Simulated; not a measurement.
**GaAs: one change and its effect**

System: GaAs (P6₃mc, 4 atoms in the cell).
Method of the first run: DFT, PBE, plane waves, PAW, no spin polarisation.

The structure derives from a Materials Project entry. Text and figures count atoms from 1; the logs count them from 0 in places.

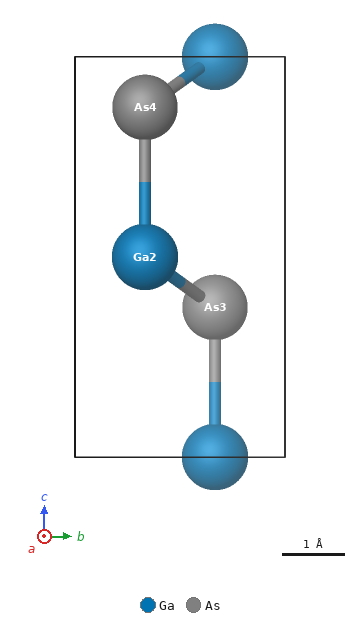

Fig. 1: The input geometry (ball-and-stick view of the cell of the calculation, along the a axis; atoms are numbered from 1 in the order of the input).

**The input, the first run**
```yaml
crystal:
  lattice:
    - [3.9224481356, 0.0, 0.0]
    - [-1.9612240678, 3.3969397305, 0.0]
    - [0.0, 0.0, 6.47121035]
  atoms:
    - { symbol: Ga, position: [0.3333333333, 0.6666666667, 1.0000908126] }
    - { symbol: Ga, position: [0.6666666667, 0.3333333333, 0.5000908126] }
    - { symbol: As, position: [0.3333333333, 0.6666666667, 0.3739091874] }
    - { symbol: As, position: [0.6666666667, 0.3333333333, 0.8739091874] }
basis:
  ecutwfc: 420
kpoints:
  mp_grid: { grid: [12, 12, 6], shift: [0.5, 0.5, 0.5] }
hamiltonian:
  xc: pbe
scf:
  occupations: { method: gaussian, width: 0.02 }
output:
  forces: true
  eigenvalues: true
  stress: true
relax:
  adjacent_minimum: "off"
  f_tol: 0.01
  max_steps: 30
  cell: { stress_tol: 0.1, fix: [volume] }
```

Command:
```bash
dft run input.yaml --threads 1 --pin off --max-ram 2560MiB --backend cpu --events-out ev --progress --plain --runs-dir out
```

Hardware: 1 thread of Arm Neoverse V1, 24 GiB of memory available, shared host.

**Output, shortened to warnings, some set-up lines, iterations and results (the first run)**
```
Warning: crystal.symmetry: narrowed to the stabiliser of the k-point mesh — unitary ops 12 → 4; excluded 8 operations that carry a point of the 12×12×6 mesh (shift [0.5, 0.5, 0.5]) off the mesh (the run samples exactly the mesh kpoints.mp_grid names, as under crystal.symmetry.detect: false, and its converged state has the mesh's symmetry, not the crystal's; ε∞, the Born charges and the force …
Basis set: ecut = 420 eV, 1713 PW (Γ), exchange–correlation on 54×54×90 points (8 copies of the dense FFT grid, shifted against one another)
Symmetry: 4 space group operations
k-points: 126 of 864 (time reversal used)
Initial density: superposition of atomic densities (neutral atoms: chi_scale 0, normalization atom), corrected by the library's trained network
[...]
SCF iter   1: F=—  HF=-17279.501048 eV  |F-HF|=—  |Δ(HF+E_count)|=         —  Δρ=1.61e-3  dr2=3.54e-3  ethr=1.77e-3  ⟨swp⟩=6.2  Hψ=16256  notcnv=0
SCF iter   2: F=—  HF=-17279.498767 eV  |F-HF|=—  |Δ(HF+E_count)|=   2.28e-3  Δρ=9.19e-4  dr2=7.76e-4  ethr=6.32e-6  ⟨swp⟩=2.0  Hψ=8139  notcnv=0  defer=177
SCF iter   3: F=—  HF=-17279.498613 eV  |F-HF|=—  |Δ(HF+E_count)|=   1.53e-4  Δρ=3.77e-4  dr2=1.95e-4  ethr=1.39e-6  ⟨swp⟩=2.0  Hψ=6316  notcnv=0  defer=177
SCF iter   4: F=—  HF=-17279.498642 eV  |F-HF|=—  |Δ(HF+E_count)|=   2.90e-5  Δρ=1.56e-4  dr2=2.00e-5  ethr=3.49e-7  ⟨swp⟩=2.0  Hψ=5115  notcnv=0  defer=177
SCF iter   5: F=—  HF=-17279.498648 eV  |F-HF|=—  |Δ(HF+E_count)|=   5.98e-6  Δρ=4.39e-5  dr2=2.03e-6  ethr=3.57e-8  ⟨swp⟩=2.2  Hψ=6585  notcnv=0  defer=177
[... 12 lines ...]
SCF iter   2: F=—  HF=-17279.498701 eV  |F-HF|=—  |Δ(HF+E_count)|=   7.26e-6  Δρ=1.34e-6  dr2=1.31e-9  ethr=6.18e-12  ⟨swp⟩=3.0  Hψ=10569  notcnv=0
SCF iter   3: F=—  HF=-17279.498701 eV  |F-HF|=—  |Δ(HF+E_count)|=  4.00e-10  Δρ=8.33e-7  dr2=6.02e-10  ethr=2.35e-12  ⟨swp⟩=3.0  Hψ=9147  notcnv=0
SCF iter   4: F=-17279.498701 eV  HF=-17279.498701 eV  |F-HF|=0.00e0  |Δ(HF+E_count)|=  7.06e-10  Δρ=1.65e-7  dr2=2.88e-11  ethr=1.00e-12  ⟨swp⟩=3.0  Hψ=16162  notcnv=0
SCF 3 converged in 4 iterations: F = -17279.498701 eV  dr2 = 2.88e-11
relax step   3: F+E_penalty+E_count = -17279.49870055 eV  Δ(F+E_penalty+E_count) = +4.127e-7 eV  max|allowed force component| = 2.743e-3 eV/Å  Δτ_max = 0.0000 Å  P = +7.184 …
basis re-selected at this cell: Δ(F+E_penalty+E_count) = +4.127e-7 eV, ΔP = +0.000 GPa vs the last step (what re-selecting the basis moved, of the pressure what is left beyond the Pulay correction that the steps carried, after the strain that the cell walked since its last selection, with what the …
SCF converged after 4 iterations
Free energy (F): -17279.498701 eV
Harris-Foulkes:  -17279.498701 eV  (|F-HF|=0.00e0)
Internal energy: -17279.498701 eV  (E = F + TS)
E sigma→0 (E₀):  -17279.498701 eV
Fermi energy:    9.458691 eV
--- Per-component energies (eV) ---
  E_band       = -592.957618
  E_kinetic    = 441.678747
  E_local      = -7707.790953  (includes V_loc(G=0)·N_el)
  E_nonlocal   = -491.642960
  E_hartree    = 3899.971878
  E_xc         = -298.395001
  E_vxc        = -276.955094  (∫ρ·V_xc dr)
  E_paw        = -7648.106117  (= ΣΔE_a)
  E_vpaw       = -358.190961  (= ΣTr[D̂ρ^β])
  E_aug_tail   = -0.000218  (compensation charges beyond the density's cutoff)
  E_ewald      = -5475.214076
  E_smearing   = -0.000000  (= −TS)
  E_closure    = 0.000000  (closes the sum)
  Σ components = -17279.498701   (vs F -17279.498701, Δ=0.00e0)
--- Forces (eV/Å), atoms counted from 1 ---
  atom   1  Ga     0.00001041    -0.00000601     0.00274210
  atom   2  Ga    -0.00001041     0.00000601     0.00274210
  atom   3  As    -0.00003998     0.00002308    -0.00274325
  atom   4  As     0.00003998    -0.00002308    -0.00274325
  max |Σ_I F_I| component: 2.29e-6 eV/Å
--- Stress (GPa, compression-positive) ---
        7.210916      -0.000497      -0.000000
       -0.000497       7.210342       0.000000
       -0.000000       0.000000       7.130231
  P = ⅓ Tr σ = 7.1838 GPa (71.838 kbar)
--- Relaxed structure (2 steps of the walk, 2 accepted, 1 SCFs on fresh bases) ---
  F+E_penalty+E_count = -17279.49870055 eV   max|allowed force component| = 2.743e-3 eV/Å   (the final SCF, on the basis selected at the relaxed cell)
  cell:  # Å, volume = 86.2245 Å³
    - [3.9207049383249375, 0.00012416195933895964, 0.0]
    - [-1.9602449417514975, 3.3954921583121656, -9.255463129058844e-36]
    - [0.0, -1.7631766692068016e-35, 6.476729170272796]
  atoms:
    - { symbol: Ga, position: [0.3333274225997907, 0.6666725774002092, 1.000328748460722] }
    - { symbol: Ga, position: [0.6666725774002092, 0.33332742259979065, 0.5003287484607218] }
[...]
```

The input of the second run differs as follows (lines with − go, lines with + come):
```diff
-  mp_grid: { grid: [12, 12, 6], shift: [0.5, 0.5, 0.5] }
+  mp_grid: { grid: [12, 12, 6] }
```

Predict how the results change.

The free energy of the second run is 0.13 meV per atom higher, which measures how much it depends on this numerical setting. The gap on the mesh goes from 1.14 to 0.85 eV. The number of SCF iterations is the same. The irreducible k-points go from 126 to 76. On the same kind of shared host the second run took about 0.58 times as long.

**Output, shortened to warnings, some set-up lines, iterations and results (the second run)**
```
Basis set: ecut = 420 eV, 1713 PW (Γ), exchange–correlation on 54×54×90 points (8 copies of the dense FFT grid, shifted against one another)
Symmetry: 12 space group operations
k-points: 76 of 864 (time reversal used)
Initial density: superposition of atomic densities (neutral atoms: chi_scale 0, normalization atom), corrected by the library's trained network
[...]
SCF iter   1: F=—  HF=-17279.500526 eV  |F-HF|=—  |Δ(HF+E_count)|=         —  Δρ=1.61e-3  dr2=3.49e-3  ethr=1.77e-3  ⟨swp⟩=6.1  Hψ=9715  notcnv=0
SCF iter   2: F=—  HF=-17279.498237 eV  |F-HF|=—  |Δ(HF+E_count)|=   2.29e-3  Δρ=9.15e-4  dr2=7.72e-4  ethr=6.23e-6  ⟨swp⟩=2.0  Hψ=4906  notcnv=0  defer=110
SCF iter   3: F=—  HF=-17279.498081 eV  |F-HF|=—  |Δ(HF+E_count)|=   1.56e-4  Δρ=3.76e-4  dr2=1.94e-4  ethr=1.38e-6  ⟨swp⟩=2.0  Hψ=3804  notcnv=0  defer=110
SCF iter   4: F=—  HF=-17279.498111 eV  |F-HF|=—  |Δ(HF+E_count)|=   2.99e-5  Δρ=1.56e-4  dr2=1.98e-5  ethr=3.46e-7  ⟨swp⟩=2.0  Hψ=3082  notcnv=0  defer=110
SCF iter   5: F=—  HF=-17279.498116 eV  |F-HF|=—  |Δ(HF+E_count)|=   4.94e-6  Δρ=4.40e-5  dr2=2.01e-6  ethr=3.54e-8  ⟨swp⟩=2.9  Hψ=4600  notcnv=0  defer=110
[... 12 lines ...]
SCF iter   2: F=—  HF=-17279.498168 eV  |F-HF|=—  |Δ(HF+E_count)|=   6.94e-6  Δρ=1.29e-6  dr2=1.27e-9  ethr=6.39e-12  ⟨swp⟩=3.0  Hψ=6402  notcnv=0
SCF iter   3: F=—  HF=-17279.498168 eV  |F-HF|=—  |Δ(HF+E_count)|=  3.67e-10  Δρ=8.17e-7  dr2=5.99e-10  ethr=2.27e-12  ⟨swp⟩=2.0  Hψ=4225  notcnv=0
SCF iter   4: F=-17279.498168 eV  HF=-17279.498168 eV  |F-HF|=3.64e-12  |Δ(HF+E_count)|=  7.02e-10  Δρ=1.76e-7  dr2=3.54e-11  ethr=1.00e-12  ⟨swp⟩=3.0  Hψ=9760  notcnv=0
SCF 3 converged in 4 iterations: F = -17279.498168 eV  dr2 = 3.54e-11
relax step   3: F+E_penalty+E_count = -17279.49816828 eV  Δ(F+E_penalty+E_count) = +2.377e-6 eV  max|allowed force component| = 2.979e-3 eV/Å  Δτ_max = 0.0000 Å  P = +7.179 …
basis re-selected at this cell: Δ(F+E_penalty+E_count) = +2.377e-6 eV, ΔP = +0.000 GPa vs the last step (what re-selecting the basis moved, of the pressure what is left beyond the Pulay correction that the steps carried, after the strain that the cell walked since its last selection, with what the …
SCF converged after 4 iterations
Free energy (F): -17279.498168 eV
Harris-Foulkes:  -17279.498168 eV  (|F-HF|=3.64e-12)
Internal energy: -17279.498168 eV  (E = F + TS)
E sigma→0 (E₀):  -17279.498168 eV
Fermi energy:    9.375079 eV
--- Per-component energies (eV) ---
  E_band       = -592.953133
  E_kinetic    = 441.679735
  E_local      = -7707.802483  (includes V_loc(G=0)·N_el)
  E_nonlocal   = -491.636907
  E_hartree    = 3899.983303
  E_xc         = -298.391852
  E_vxc        = -276.951710  (∫ρ·V_xc dr)
  E_paw        = -7648.116463  (= ΣΔE_a)
  E_vpaw       = -358.208146  (= ΣTr[D̂ρ^β])
  E_aug_tail   = -0.000218  (compensation charges beyond the density's cutoff)
  E_ewald      = -5475.213284
  E_smearing   = -0.000000  (= −TS)
  E_closure    = 0.000000  (closes the sum)
  Σ components = -17279.498168   (vs F -17279.498168, Δ=0.00e0)
--- Forces (eV/Å), atoms counted from 1 ---
  atom   1  Ga    -0.00000000    -0.00000000     0.00297841
  atom   2  Ga     0.00000000     0.00000000     0.00297841
  atom   3  As     0.00000000    -0.00000000    -0.00297942
  atom   4  As     0.00000000     0.00000000    -0.00297942
  max |Σ_I F_I| component: 2.03e-6 eV/Å
--- Stress (GPa, compression-positive) ---
        7.205962       0.000000      -0.000000
        0.000000       7.205962      -0.000000
       -0.000000      -0.000000       7.124658
  P = ⅓ Tr σ = 7.1789 GPa (71.789 kbar)
--- Relaxed structure (2 steps of the walk, 2 accepted, 1 SCFs on fresh bases) ---
  F+E_penalty+E_count = -17279.49816828 eV   max|allowed force component| = 2.979e-3 eV/Å   (the final SCF, on the basis selected at the relaxed cell)
  cell:  # Å, volume = 86.2245 Å³
    - [3.9208194806197714, 0.0, -3.562429419357853e-36]
    - [-1.9604097403098857, 3.3955292738696303, 1.1036677838737771e-35]
    - [-5.877255564022671e-36, 1.7631766692068016e-35, 6.476587571845513]
  atoms:
    - { symbol: Ga, position: [0.3333333333333333, 0.6666666666666666, 1.000330331307974] }
[...]
```

**The two runs side by side**

| quantity | the first run | the second run |
| --- | --- | --- |
| outcome | converged | converged |
| free energy per atom (eV) | −4319.8747 | −4319.8745 |
| gap on the mesh (eV) | 1.14 | 0.85 |
| pressure (GPa) | 7.18 | 7.18 |
| largest force (eV/Å) | 0.003 | 0.003 |
| SCF iterations | 16 | 16 |
| irreducible k-points | 126 | 76 |
| wall time (shared host) | 2 min | 68 s |

For both runs: The cell is under a pressure of 7.2 GPa at this level, so it is not at its volume of zero pressure. For the first run: Warnings: the k-point mesh lowers the symmetry that the run can use.
